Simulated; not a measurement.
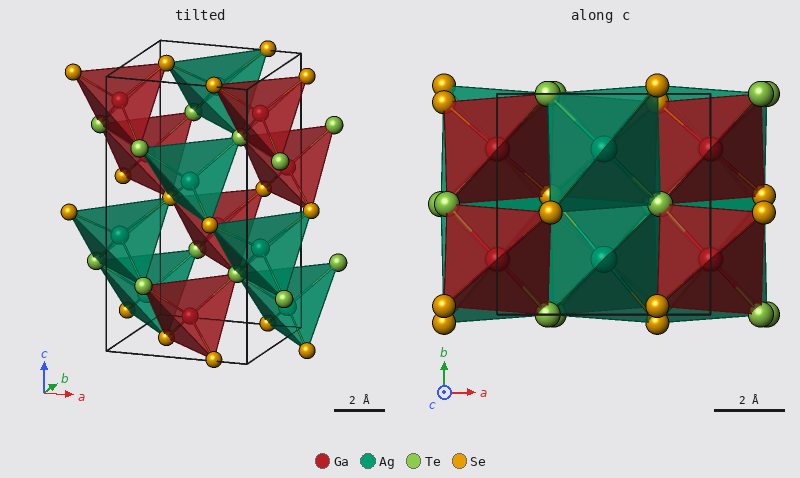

This polyhedral model is shown slightly off an axis and along the c axis. The conventional unit cell is outlined; an atom on or near a face, edge or corner is repeated at each equivalent position. Some neighbours outside the box are added.

GaAgTeSe, space group I2_12_12_1 (No. 24), a = 6.099 Å, b = 6.309 Å, c = 11.519 Å, α = 90.00°, β = 90.00°, γ = 90.00°. The cell started as a structure listed in the Materials Project. Earlier steps of the study, as a rule a relaxation of our own, may have changed the cell and positions, so they can lie some per cent off the listed ones. An electronic-structure calculation with the program was run on it.

This one geometry was computed with an electronic-structure code (DFT, plane waves, PAW) at four levels of theory: r2SCAN, PBE, HSE06 and PBE0. It was relaxed beforehand with r2SCAN.

Which level gives the highest pressure at this volume, and what does that say about its equilibrium volume?

Highest: PBE (1.6 GPa), which points to the largest equilibrium volume. Lowest, with the smallest volume: r2SCAN (0.0 GPa), HSE06 (0.3 GPa) and PBE0 (0.2 GPa). Levels within 0.5 GPa of each other can't be told apart.

How does the band gap change with the level of theory?

PBE: a gap of 0.34 eV, direct; r2SCAN: a gap of 0.79 eV, direct; HSE06: a gap of 1.28 eV, direct; PBE0: a gap of 1.88 eV, direct.

Collect the results in a table.

| level | cutoff (eV) | k-mesh of the run's cell | gap (eV) | pressure (GPa) |
| --- | --- | --- | --- | --- |
| r2SCAN | 500 | 6×6×6 | 0.79 | 0.0 |
| PBE | 420 | 6×6×6 | 0.34 | 1.6 |
| HSE06 | 420 | 4×4×4 | 1.28 | 0.3 |
| PBE0 | 420 | 4×4×4 | 1.88 | 0.2 |

Gaps are taken on the k-mesh, the band path or extra points of each run.

Wall-clock times with 8 atoms in the input: PBE band structure, 47 s; r2SCAN single point, 54 s; HSE06 single point, 7.9 min; PBE0 single point, 8 min. They ran on 4 threads of Arm Neoverse V1. Launch command: `dft run input.yaml --threads 4 --pin off --max-ram 5529MiB --backend cpu --events-out ev --progress --plain --runs-dir out`. The times give a sense of scale, and aren't a controlled comparison. The hosts were shared with other jobs. The program was a development build.
